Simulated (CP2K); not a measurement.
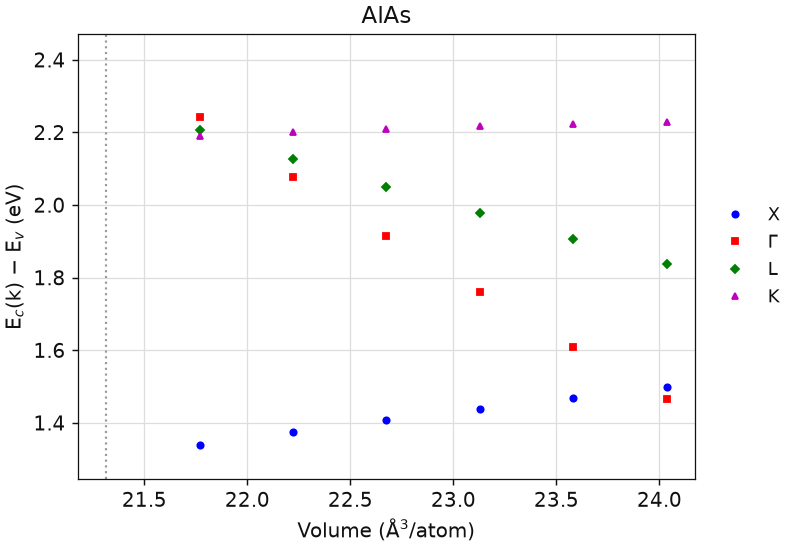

Lowest conduction level at each named k point, counted from the valence-band top at Γ. One run is left out (dotted line).

System: zincblende AlAs, space group F-43m (No. 216), 2 atoms in the primitive cell. The cell is scaled uniformly. Level of theory: LDA, GTH_POTENTIALS As GTH-PADE-q5, Al GTH-PADE-q3; TZVP-MOLOPT-PBE-GTH basis, no spin polarisation, no spin-orbit coupling, 8×8×8 k mesh; code CP2K.

| volume | X (eV) | Γ (eV) | L (eV) | K (eV) |
| --- | --- | --- | --- | --- |
| 21.77 Å³/atom | 1.34 | 2.24 | 2.21 | 2.19 |
| 22.22 Å³/atom | 1.37 | 2.08 | 2.13 | 2.20 |
| 22.67 Å³/atom | 1.41 | 1.92 | 2.05 | 2.21 |
| 23.13 Å³/atom | 1.44 | 1.76 | 1.98 | 2.22 |
| 23.58 Å³/atom | 1.47 | 1.61 | 1.91 | 2.22 |
| 24.04 Å³/atom | 1.50 | 1.47 | 1.84 | 2.23 |

Question: Estimate the values at 21.31 Å³/atom.

Answer: Fits through the other points against the logarithm of the volume give 1.31 eV at X, 2.41 eV at Γ, 2.28 eV at L and 2.18 eV at K (straight lines). The run itself gives 1.30, 2.42, 2.29 and 2.18 eV, within 0.01 eV of the estimates.

Question: What are the deformation potentials dE/d ln V?

Answer: Straight lines against ln V have slopes of +1.6 eV at X, −7.9 eV at Γ, −3.8 eV at L and +0.4 eV at K.

The basis of atomic orbitals isn't converged, which shifts gaps and empty levels. Spin-orbit coupling is left out, which matters for As. LDA, GGA and most meta-GGA functionals understate gaps.

Cost: 7 timed runs behind this (LDA single point; inputs of 2 atoms) took 12 to 16 s of wall time each (median 13 s), on one thread of AMD EPYC 9R45 (Zen 5). Launch command: `OMP_NUM_THREADS=1 cp2k.psmp -i alas_eos.inp -o alas_eos.out`. The hosts were shared, so the times are rough.
